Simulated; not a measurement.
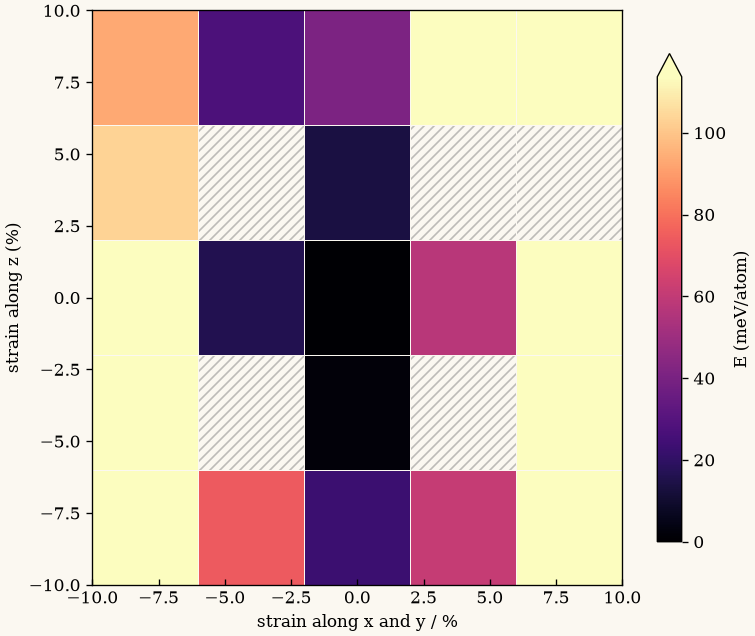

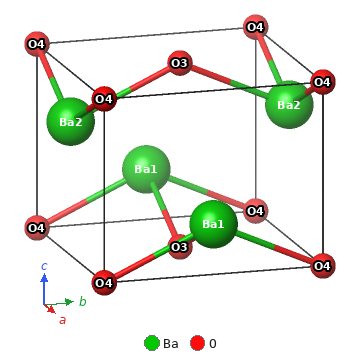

Energy landscape of BaO (P4/nmm, No. 129; 4 atoms in the cell). 
- The cell is strained homogeneously, by one strain along x and y and another along z, with fractional coordinates fixed (x along [1 0 0], z along [0 0 1] of the conventional cell).
- The first coordinate is: strain along x and y; the second: strain along z.
- Grid: 5 × 5 points. At 5 points there is no value.
- Energies: meV/atom, counted from the lowest grid point.
- The reference cell is the one listed in the database, not relaxed at this level.
- Computed with DFT PBE, scalar-relativistic, plane waves, PAW. Settings: cutoff 420 eV, k-mesh 6×6×6, gaussian smearing 0.05 eV, no spin polarisation.

Drawn: one coloured cell a grid point, one colour for all values above the top of the scale, hatched blanks where no value was computed. The second picture is the structure at the lowest point

### Where are the lowest and the highest points?

The lowest grid point is at strain along x and y = 0 %, strain along z = 0 %. The highest grid point, strain along x and y = −8 %, strain along z = −8 %, lies 244 meV/atom above the lowest. The gap on the k-mesh is 2.8 eV at the lowest point and runs from 1.7 to 4.0 eV over the map.
